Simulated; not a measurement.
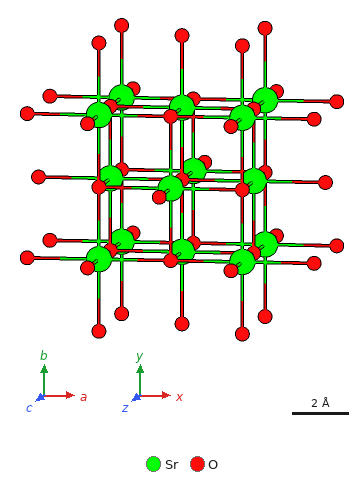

Energy scan for solid SrO (Fm-3m), in which the cell is strained in shear in the xy plane, with the atoms kept at their fractional coordinates. x, y and z are the Cartesian axes of the input. The picture shows the reference cell. Style: ball-and-stick. Shown: the conventional cell (4 times the calculation's cell), along the c axis, with a slight tilt. Lengths and directions refer to the drawn axes.

All numbers below come from DFT PBE, scalar-relativistic, plane waves, PAW. (plane-wave cutoff 420 eV; k-point mesh 8 × 8 × 8; occupations gaussian; smearing width 0.05 eV; no spin polarisation). Energies (free energies at the smearing named) are counted from the relaxed crystal.

Input
```yaml
crystal:
  lattice:
    - [0.0, 2.5973917585, 2.5973917585]
    - [2.5973917585, 0.0, 2.5973917585]
    - [2.5973917585, 2.5973917585, 0.0]
  atoms:
    - { symbol: Sr, position: [0.0, 0.0, 0.0] }
    - { symbol: O, position: [0.5, 0.5, 0.5] }
basis:
  ecutwfc: 420
kpoints:
  mp_grid: { grid: [8, 8, 8] }
hamiltonian:
  xc: pbe
scf:
  occupations: { method: gaussian, width: 0.05 }
output:
  forces: true
  stress: true
  eigenvalues: true
```

**What energies does the calculation give (the strain: −0.040, −0.030, −0.020, −0.010, 0.000, 0.005, 0.010, 0.015, 0.020, 0.025, 0.030, 0.035, 0.040)?**

| engineering shear strain | E − E(ref) (meV/atom) |
| --- | --- |
| −0.040 | 4.74 |
| −0.030 | 2.64 |
| −0.020 | 1.15 |
| −0.010 | 0.27 |
| 0.000 | 0.00 |
| 0.005 | 0.07 |
| 0.010 | 0.27 |
| 0.015 | 0.63 |
| 0.020 | 1.15 |
| 0.025 | 1.83 |
| 0.030 | 2.64 |
| 0.035 | 3.63 |
| 0.040 | 4.74 |

Points that are alike by symmetry were computed once.

Of the computed points the lowest is at the strain 0.00, 0.00 meV/atom. At the ends of the scan the energy is 4.74 meV/atom (−0.04) and 4.74 meV/atom (0.04). The curvature at zero strain, (1/V) d²E/dε², is about 50 GPa; it is C₆₆ with clamped ions. The distortion takes the space group from Fm-3m to Immm. At the strain −0.04 the cell of the drawing goes a 5.195 → 5.196 Å, b 5.195 → 5.196 Å, γ 90.0° → 92.3°.

As a plot (hollow markers are points alike by symmetry):

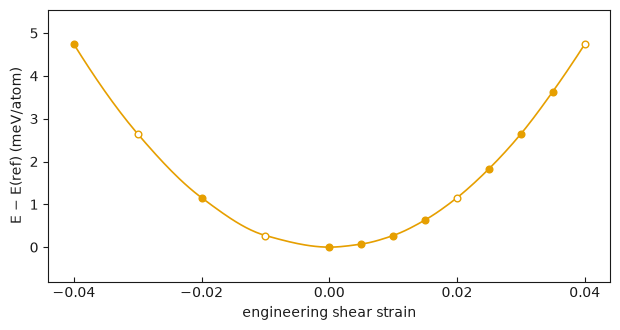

Timing: 9 of the runs behind this (PBE single point; inputs of 2 atoms) took 0.98 to 2.4 s of wall time each (median 2.2 s), on one thread (processor not recorded). The program was a development build.
